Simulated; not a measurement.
## MgO2: 8 runs along one coordinate

System: MgO2 (3 atoms in the cell).
Method: DFT r2SCAN, scalar-relativistic, plane waves, PAW, no spin polarisation.

The 8 runs differ only in the geometry, by a shift of atoms along one path in a fixed cell. The shift s is measured from run 5: O3 moves along the Cartesian direction (0.71, 0.71, 0.00), and O2 with it in fixed proportion. The structure derives from a Materials Project entry.

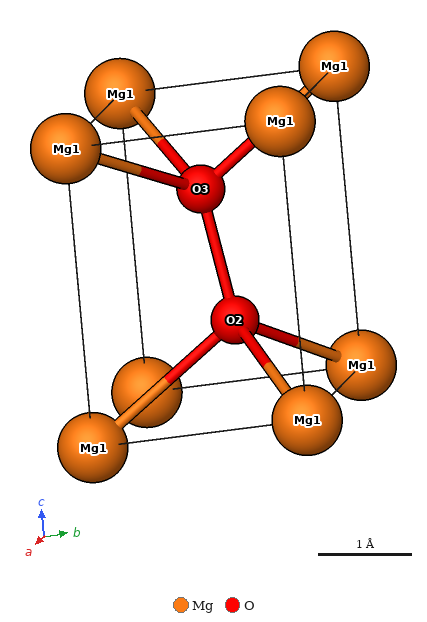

Figure 1. The structure of run 5 (ball-and-stick view of the cell of the calculation, set on other vectors, seen slightly off an axis; atoms are numbered from 1 in the order of the input). An atom can appear more than once, as a periodic image.

## Input of run 5
```yaml
crystal:
  lattice:
    - [1.5784800837, 0.9113359012, 3.4619470643]
    - [-1.5784800837, 0.9113359012, 3.4619470643]
    - [0.0, -1.8226718024, 3.4619470643]
  atoms:
    - { symbol: Mg, position: [0.0, 0.0, 0.0] }
    - { symbol: O, position: [0.4688667597, 0.4184704869, 0.4000241708] }
    - { symbol: O, position: [0.6106258147, 0.5602295419, 0.5417832258] }
basis:
  ecutwfc: 500
kpoints:
  mp_grid: { grid: [12, 12, 12] }
hamiltonian:
  xc: r2scan
scf:
  occupations: { method: gaussian, width: 0.05 }
output:
  forces: true
  stress: true
  eigenvalues: true
```

Command:
```bash
dft run input.yaml --threads 1 --pin off --max-ram 2560MiB --backend cpu --events-out ev --progress --plain --runs-dir out
```

Lattice vectors (Å) and fractional positions of run 5:
```
   1.578480    0.911336    3.461947
  -1.578480    0.911336    3.461947
   0.000000   -1.822672    3.461947
Mg  0.000000  0.000000  0.000000
O   0.468867  0.418470  0.400024
O   0.610626  0.560230  0.541783
```

Run 2 differs from it as follows:
```diff
-    - { symbol: O, position: [0.4688667597, 0.4184704869, 0.4000241708] }
-    - { symbol: O, position: [0.6106258147, 0.5602295419, 0.5417832258] }
+    - { symbol: O, position: [0.3761254229, 0.4433204533, 0.4679155414] }
+    - { symbol: O, position: [0.5178844779, 0.5850795083, 0.6096745964] }
```

## Results, with one run withheld

| run | shift s of O3 (Å) | free energy per atom, from the lowest run given (meV) | pressure (GPa) | gap on the mesh (eV) | force along the path (eV/Å) |
| --- | --- | --- | --- | --- | --- |
| 1 | −0.4125 | 141.28 | 7.15 | 3.16 | 3.056 |
| 2 | −0.2625 | ? | ? | ? | ? |
| 3 | −0.0750 | 0.00 | 0.11 | 3.16 | −0.336 |
| 4 | −0.0375 | 6.31 | 0.44 | 3.16 | −0.676 |
| 5 | 0.0000 | 16.92 | 0.98 | 3.16 | −1.024 |
| 6 | 0.0750 | 51.66 | 2.75 | 3.16 | −1.766 |
| 7 | 0.1125 | 76.23 | 3.98 | 3.16 | −2.168 |
| 8 | 0.1500 | 105.98 | 5.44 | 3.16 | −2.597 |

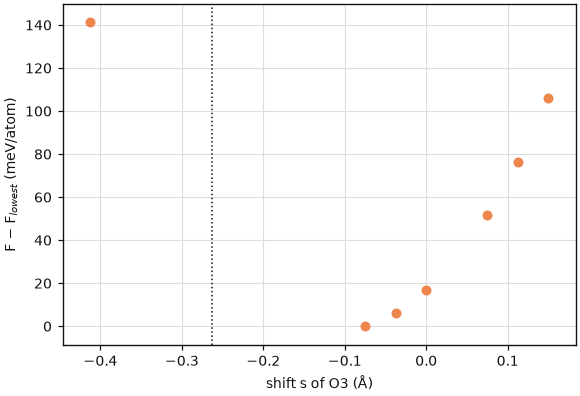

Figure 2. Free energy per atom of the runs given; the dotted line marks run 2.

Estimate the energy of run 2 from the others.

A cubic polynomial in the coordinate, fitted to the 7 runs given, misses them by at most 0.19 meV per atom. With x = s + 0.0268, it reads F = 8.7158 + 255.05 x + 1629.4 x² + 199.73 x³ (meV per atom). At run 2 it gives 36.51 meV per atom, and the run itself gives 31.98. The slope of the fit gives a force −dF/ds of 1.439 eV/Å along the path (summed over the atoms that move), and the printed forces give 1.387 eV/Å. The fit has its minimum at s = −0.1062 Å.

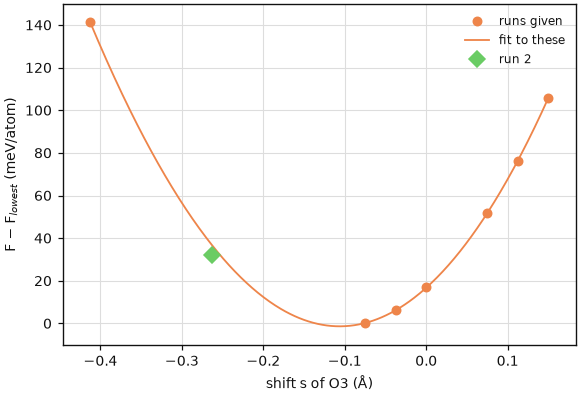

Figure 3. The fit and the withheld run.

## Output, shortened to warnings, some set-up lines, iterations and results (run 2)
```
Basis set: ecut = 500 eV, 763 PW (Γ), exchange–correlation on 120×120×120 points (64 copies of the dense FFT grid, shifted against one another)
Symmetry: 1 space group operations
k-points: 868 of 1728 (time reversal used)
Initial density: superposition of atomic densities (neutral atoms: chi_scale 0, normalization atom), corrected by the library's trained network
[...]
SCF iter   1: F=—  HF=-3063.546159 eV  |F-HF|=—  |Δ(HF+E_count)|=         —  Δρ=1.10e-2  dr2=1.15e-2  dr2_τ=1.44e-1  ethr=1.77e-3  ⟨swp⟩=5.4  Hψ=71449  notcnv=0
SCF iter   2: F=—  HF=-3063.624008 eV  |F-HF|=—  |Δ(HF+E_count)|=   7.78e-2  Δρ=5.14e-3  dr2=2.64e-3  dr2_τ=2.41e-4  ethr=5.21e-5  ⟨swp⟩=2.0  Hψ=33027  notcnv=0
SCF iter   3: F=—  HF=-3063.624504 eV  |F-HF|=—  |Δ(HF+E_count)|=   4.97e-4  Δρ=1.33e-3  dr2=2.69e-4  dr2_τ=3.36e-5  ethr=1.20e-5  ⟨swp⟩=2.2  Hψ=21239  notcnv=0
SCF iter   4: F=—  HF=-3063.624442 eV  |F-HF|=—  |Δ(HF+E_count)|=   6.20e-5  Δρ=3.34e-4  dr2=1.86e-5  dr2_τ=5.42e-6  ethr=1.22e-6  ⟨swp⟩=2.0  Hψ=17880  notcnv=0
SCF iter   5: F=—  HF=-3063.624443 eV  |F-HF|=—  |Δ(HF+E_count)|=   4.72e-7  Δρ=7.97e-5  dr2=9.54e-7  dr2_τ=1.75e-7  ethr=8.45e-8  ⟨swp⟩=2.0  Hψ=18417  notcnv=0
SCF iter   6: F=—  HF=-3063.624443 eV  |F-HF|=—  |Δ(HF+E_count)|=   2.46e-7  Δρ=4.23e-5  dr2=3.23e-7  dr2_τ=5.85e-8  ethr=4.55e-10  ⟨swp⟩=6.0  Hψ=64169  notcnv=0
SCF iter   7: F=-3063.624443 eV  HF=-3063.624443 eV  |F-HF|=2.12e-8  |Δ(HF+E_count)|=   2.39e-8  Δρ=1.95e-5  dr2=6.19e-8  dr2_τ=4.86e-9  ethr=4.55e-10  ⟨swp⟩=3.0  Hψ=45212  …
SCF 1 converged in 7 iterations: F = -3063.624443 eV  dr2 = 6.19e-8
SCF converged after 7 iterations
Free energy (F): -3063.624443 eV
Harris-Foulkes:  -3063.624443 eV  (|F-HF|=2.12e-8)
Internal energy: -3063.624443 eV  (E = F + TS)
E sigma→0 (E₀):  -3063.624443 eV
Fermi energy:    8.047243 eV
--- Per-component energies (eV) ---
  E_band       = -369.822563
  E_kinetic    = 429.511090
  E_local      = -2122.459107  (includes V_loc(G=0)·N_el)
  E_nonlocal   = 191.106648
  E_hartree    = 741.555678
  E_xc         = -174.449833
  E_vxc        = -252.052767  (∫ρ·V_xc dr)
  E_paw        = -615.364500  (= ΣΔE_a)
  E_vpaw       = -115.598998  (= ΣTr[D̂ρ^β])
  E_aug_tail   = 0.002002  (compensation charges beyond the density's cutoff)
  E_vtau       = 16.558290  (kinetic-family band-sum trace: ∫τ·v_τ [+ j·A + Jᵃ·Aᵃ] dr)
  E_ewald      = -1513.436332
  E_core_change = -0.090090  (= ΣΔE_core)
  E_smearing   = -0.000000  (= −TS)
  E_closure    = -0.000000  (closes the sum)
  Σ components = -3063.624443   (vs F -3063.624443, Δ=0.00e0)
--- Forces (eV/Å), atoms counted from 1 ---
  atom   1  Mg    -0.98081874    -0.98006391     0.04354533
  atom   2  O      0.30834938     0.48951383     0.15837797
  atom   3  O      0.67245055     0.49053718    -0.20145868
  max |Σ_I F_I| component: 4.65e-4 eV/Å
--- Stress (GPa, compression-positive) ---
        1.870669       0.765448      -1.895925
        0.765466       1.817121      -0.009066
       -1.895926      -0.009068       1.578198
  P = ⅓ Tr σ = 1.7553 GPa (17.553 kbar)
```

Time and hardware: 8 timed runs behind this (r2SCAN single point; inputs of 3 atoms) needed 23 to 28 s of wall time each (median 26 s), on one thread of AMD EPYC 9R45 (Zen 5). The hosts were shared, and the program was a development build.
